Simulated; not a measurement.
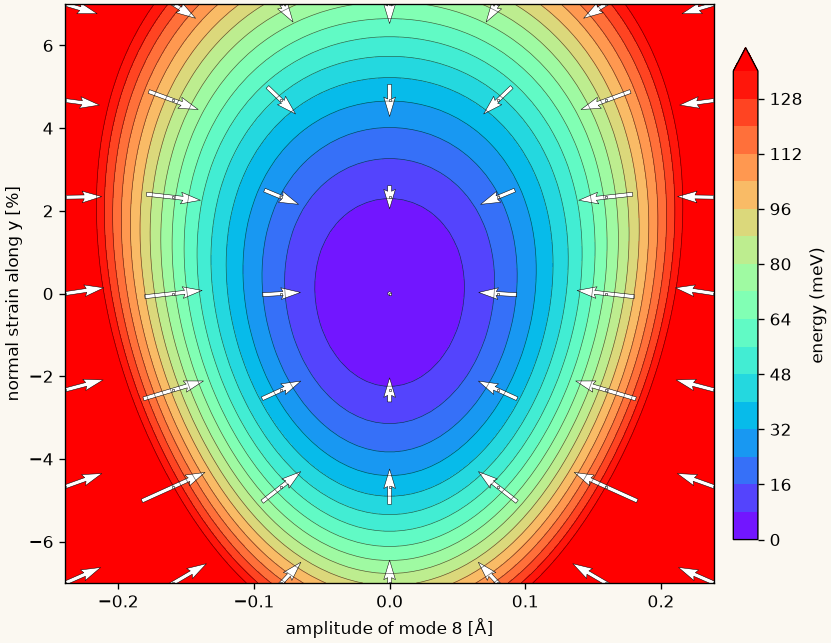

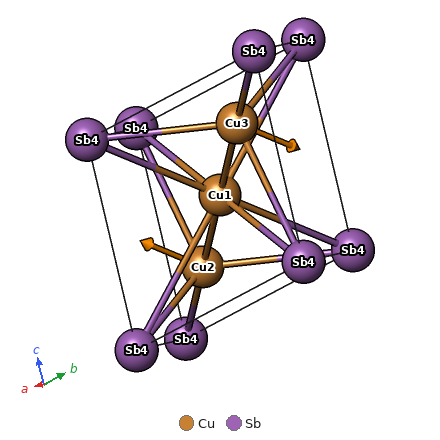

Energy landscape of Cu3Sb (Fm-3m, No. 225; 4 atoms in the cell). The energy is mapped over a normal mode and a strain (zone-centre modes of the 4-atom cell of this scan) (x, y and z along the cube axes). Coordinates scanned: (1) amplitude of mode 8 (106 cm⁻¹), largest displacement in the unstrained cell; (2) normal strain along y. Nothing is relaxed (the pattern is fixed in fractional coordinates). The scan uses a 7 × 7 grid; 28 points were computed and 21 follow by symmetry. Points are written as (first, second). All energies are given in meV per cell relative to the lowest grid point. The calculation used DFT PBEsol, scalar-relativistic, plane waves, PAW. Settings: cutoff 520 eV, k-mesh 12×12×12, gaussian smearing 0.15 eV, no spin polarisation.

The picture shows filled contours, dots at the grid points, arrows along the force (downhill), their lengths compressed, one colour for all values above the top of the scale. Between grid points the surface is interpolated. The second picture is the structure at the lowest point

> Where are the wells?

The lowest grid point is at (0.000 Å, 0.00 %). It is the only kind of minimum in the scanned range. The highest grid point, (−0.239 Å, −7.00 %), lies 381 meV above the lowest.

Grid values (meV):

```tsv
second ↓, first →	−0.239	−0.159	−0.080	0.000	0.080	0.159	0.239
7.00	204	125	84	71	84	125	204
4.67	178	91	46	32	46	91	178
2.33	171	73	23	8	23	73	171
0.00	184	73	17	0	17	73	184
−2.33	221	94	29	9	29	94	221
−4.67	285	136	60	36	60	136	285
−7.00	381	205	114	86	114	205	381
```

The input of one point:

```yaml
crystal:
  lattice:
    - [0.0, 3.0663241523, 3.0663241523]
    - [3.0663241523, 0.0, 3.0663241523]
    - [3.0663241523, 3.0663241523, 0.0]
  atoms:
    - { symbol: Cu, position: [0.5, 0.5, 0.5] }
    - { symbol: Cu, position: [0.25, 0.25, 0.25] }
    - { symbol: Cu, position: [0.75, 0.75, 0.75] }
    - { symbol: Sb, position: [0.0, 0.0, 0.0] }
basis:
  ecutwfc: 520.0
kpoints:
  mp_grid: { grid: [12, 12, 12] }
hamiltonian:
  xc: pbesol
scf:
  occupations: { method: gaussian, width: 0.15 }
output:
  forces: true
  stress: true
  eigenvalues: true
```

Time for the 28 points that were run: 10 min on 2 threads of Intel(R) Xeon(R) Platinum 8259CL CPU @ 2.50GHz (Skylake/Cascade Lake), on a shared host.
